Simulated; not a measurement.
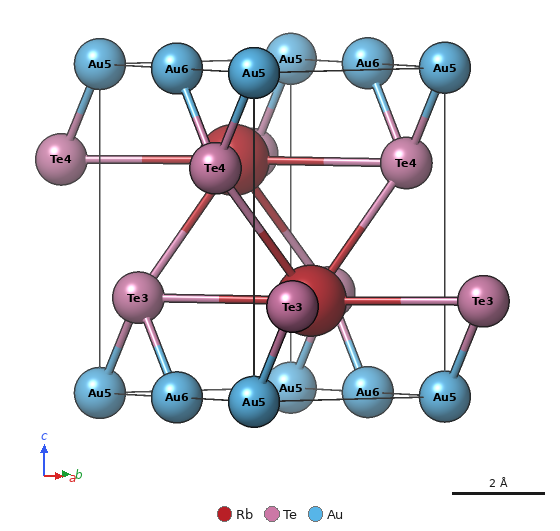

Reference structure: a crystal of RbTeAu (set up in Pmma) in its unrelaxed database cell. The picture is a ball-and-stick view of the cell of the calculation, seen from a free direction.

All numbers below come from DFT PBE, scalar-relativistic, plane waves, PAW. Set-up: plane-wave cutoff 420 eV; k-point mesh 6 × 6 × 4; occupations gaussian; smearing width 0.02 eV; no spin polarisation.

The variant: The cell is strained by +5.2 % along b, +3.5 % along a, +1.3 % along c (volume +10.3 %) and atoms are displaced by up to 0.17 Å (root mean square over those that move 0.12 Å) relative to the cell. No relaxation follows.

### Predict the response.

Among the bonded contacts that change: Rb–Te 3.904 → 3.867 to 4.071 Å, Au–Te 2.601 → 2.678 Å. The space group stays Pmma (No. 51). The energy rises by 3.1 meV per atom. Pressure: 1.8 GPa before, −1.0 GPa after. The principal stresses (compression positive) are −0.6 GPa along b, −1.1 GPa along a, −1.4 GPa along c. The largest forces, 0.49 eV/Å, act on 2 Te atoms of the calculation's cell. The forces point partly back along the displacements (cosine −0.60). The gap on the k-mesh: 0.90 eV before, 1.29 eV after.

Drawn alike, the variant:

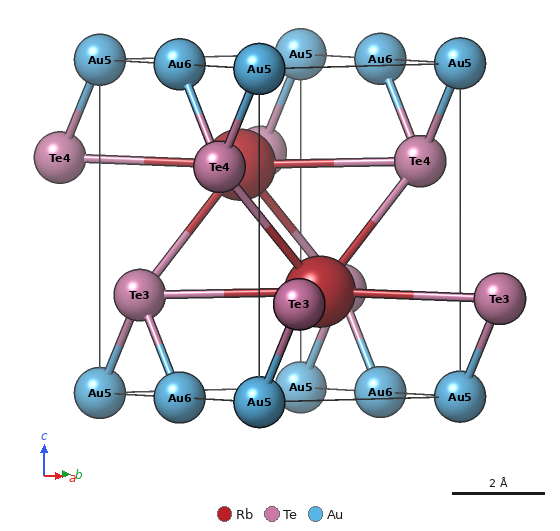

Time and hardware: of two timed runs behind this (PBE single point; inputs of 6 atoms), the shorter took 24 s of wall time and the longer 29 s, on one thread (processor not recorded). Launch command: `dft run input.yaml --threads 1 --pin off --max-ram 1331MiB --backend cpu --events-out ev --progress --plain --runs-dir out`. The program was a development build.
